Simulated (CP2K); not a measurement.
## Cr: 6 runs along one coordinate

System: Cr (Cmcm, 2 atoms in the cell).
Method: Kohn-Sham DFT of a periodic cell, PBE, GTH-PBE with UZH-TZVP basis (short-range sets on d metals), spin-polarised (CP2K 2026.2).

The 6 runs differ only in the geometry, by an even scaling of the cell at fixed fractional positions. The structure derives from a Materials Project entry.

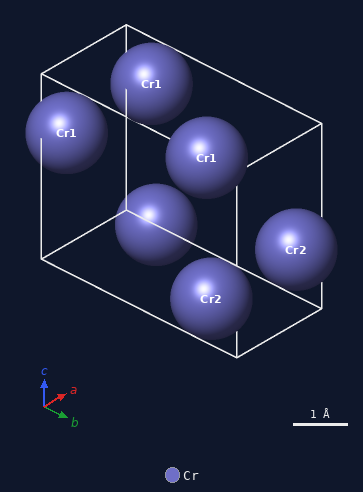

Figure 1. The structure of run 4 (spheres-only view of the cell 2 times as large as that of the calculation, set on its symmetry axes, seen at an oblique angle; atoms are numbered from 1 in the order of the input).

## Input of run 4
```
&GLOBAL
  PROJECT cr_eos
  RUN_TYPE ENERGY_FORCE
  PRINT_LEVEL LOW
&END GLOBAL
&FORCE_EVAL
  METHOD QS
  STRESS_TENSOR ANALYTICAL
  &DFT
    BASIS_SET_FILE_NAME BASIS_MOLOPT_UCL
    POTENTIAL_FILE_NAME GTH_POTENTIALS
    UKS T
    MULTIPLICITY 7
    WFN_RESTART_FILE_NAME previous-RESTART.kp
    &MGRID
      CUTOFF 500
      REL_CUTOFF 60
      NGRIDS 5
    &END MGRID
    &QS
      METHOD GPW
      EPS_DEFAULT 1.0E-10
    &END QS
    &KPOINTS
      SCHEME MONKHORST-PACK 13 13 7
      GAMMA_CENTERED T
      SYMMETRY T
      SYMMETRY_BACKEND SPGLIB
    &END KPOINTS
    &SCF
      SCF_GUESS RESTART
      EPS_SCF 1.0E-6
      MAX_SCF 150
      ADDED_MOS 16 22
      CHOLESKY OFF
      EPS_EIGVAL 1.0E-7
      &DIAGONALIZATION ON
        ALGORITHM STANDARD
      &END DIAGONALIZATION
      &MIXING ON
        METHOD PULAY_MIXING
        ALPHA 0.4
        BETA 1.5
        NBUFFER 6
      &END MIXING
      &SMEAR ON
        METHOD FERMI_DIRAC
        ELECTRONIC_TEMPERATURE [K] 580.226
      &END SMEAR
    &END SCF
    &XC
      &XC_FUNCTIONAL PBE
      &END XC_FUNCTIONAL
    &END XC
    &PRINT
      &KPOINTS ON
      &END KPOINTS
      &MULLIKEN ON
      &END MULLIKEN
      &MO ON
        ENERGIES T
        OCCUPATION_NUMBERS T
        &EACH
          QS_SCF 0
        &END EACH
        ADD_LAST NUMERIC
      &END MO
    &END PRINT
  &END DFT
  &SUBSYS
    &CELL
      A 2.7386683302 0.0000000000 0.0000000000
      B -1.7650492311 2.0940165794 0.0000000000
      C 0.0000000000 0.0000000000 4.0912274896
      PERIODIC XYZ
    &END CELL
    &COORD
      Cr  2.1555836371 0.2711069240 3.0684206172
      Cr  -1.1819645380 1.8229096554 1.0228068724
    &END COORD
    &KIND Cr
      BASIS_SET TZVP-MOLOPT-SR-GTH-q14
      POTENTIAL GTH-PBE-q14
      MAGNETIZATION 3.0
    &END KIND
    &PRINT
      &ATOMIC_COORDINATES ON
      &END ATOMIC_COORDINATES
      &CELL ON
      &END CELL
      &SYMMETRY ON
      &END SYMMETRY
    &END PRINT
  &END SUBSYS
  &PRINT
    &FORCES ON
    &END FORCES
    &STRESS_TENSOR ON
    &END STRESS_TENSOR
  &END PRINT
&END FORCE_EVAL
```

Command:
```bash
OMP_NUM_THREADS=1 cp2k.psmp -i cr_eos.inp -o cr_eos.out
```

Run 5 differs from it as follows:
```diff
-      A 2.7386683302 0.0000000000 0.0000000000
-      B -1.7650492311 2.0940165794 0.0000000000
-      C 0.0000000000 0.0000000000 4.0912274896
+      A 2.7564523891 0.0000000000 0.0000000000
+      B -1.7765109109 2.1076144707 0.0000000000
+      C 0.0000000000 0.0000000000 4.1177946463
-      Cr  2.1555836371 0.2711069240 3.0684206172
-      Cr  -1.1819645380 1.8229096554 1.0228068724
+      Cr  2.1695813257 0.2728674079 3.0883459847
+      Cr  -1.1896398475 1.8347470628 1.0294486616
```

## Results, with one run withheld

| run | volume per atom (Å³) | free energy per atom, from the lowest run given (meV) | pressure (GPa) |
| --- | --- | --- | --- |
| 1 | 10.811 | 79.52 | 26.81 |
| 2 | 11.041 | 46.14 | 19.83 |
| 3 | 11.271 | 22.62 | 13.48 |
| 4 | 11.731 | 0.00 | 2.64 |
| 5 | 11.961 | ? | ? |
| 6 | 12.191 | 5.58 | −6.23 |

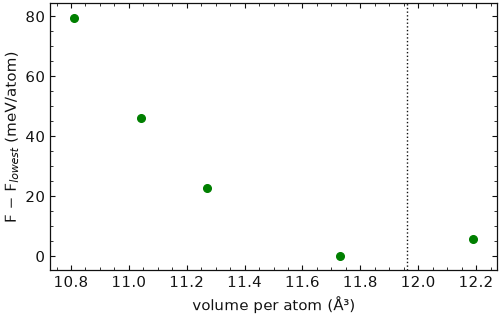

Figure 2. Free energy per atom of the runs given; the dotted line marks run 5.

Fit the runs given and predict run 5.

A cubic polynomial in V^(−2/3) (the Birch–Murnaghan form), fitted to the 5 runs given, misses them by at most 0.10 meV per atom. With x = V^(−2/3) − 0.19752 Å⁻², it reads F = 13.584 + 5599 x + 5.3973e+05 x² + 4.1329e+05 x³ (meV per atom). At run 5 it gives −0.35 meV per atom, and the run itself gives −0.39. The slope of the fit gives a pressure −dF/dV of −2.00 GPa there, and the run prints −2.02 GPa. The fit has its minimum at 11.858 Å³ per atom, where V d²F/dV² gives 237 GPa. Cell shape and fractional positions are held, so this is the stiffness under even scaling; the relaxed bulk modulus wasn't computed.

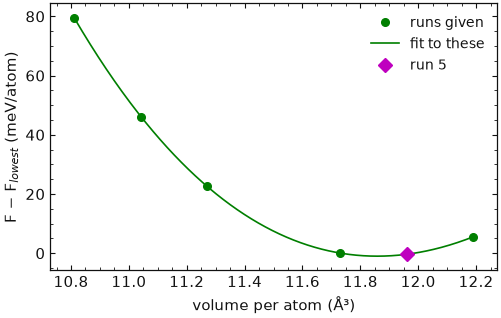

Figure 3. The fit and the withheld run.

## Some lines of the output (run 5)
```
[...]
 CELL_REF| Volume [angstrom^3]:                                        23.922488
                        Smear method:                                FERMI_DIRAC
  Step     Update method      Time    Convergence         Total energy    Change
  Fermi energy:                                                 0.53921175169728
  Total energy:                                              -173.66015943786846
  Total energy (extrapolated to T->0):                       -173.65972130527609
 MO| E(Fermi):            0.539212 a.u.         14.672698 eV
 MO| Band gap:            0.011829 a.u.          0.321893 eV
 MO| Band gap:            0.029156 a.u.          0.793374 eV
 MO| Band gap:            0.019611 a.u.          0.533647 eV
 MO| Band gap:            0.003284 a.u.          0.089352 eV
 MO| Band gap:            0.013850 a.u.          0.376887 eV
 MO| Band gap:            0.031805 a.u.          0.865448 eV
 MO| Band gap:            0.016654 a.u.          0.453180 eV
```

Time and hardware: 6 timed runs behind this (PBE single point; inputs of 2 atoms) took 2.3 to 2.9 min of wall time each (median 2.6 min), on one thread of Intel Xeon 6975P-C (Granite Rapids). The hosts were shared with other jobs, which can slow a run.
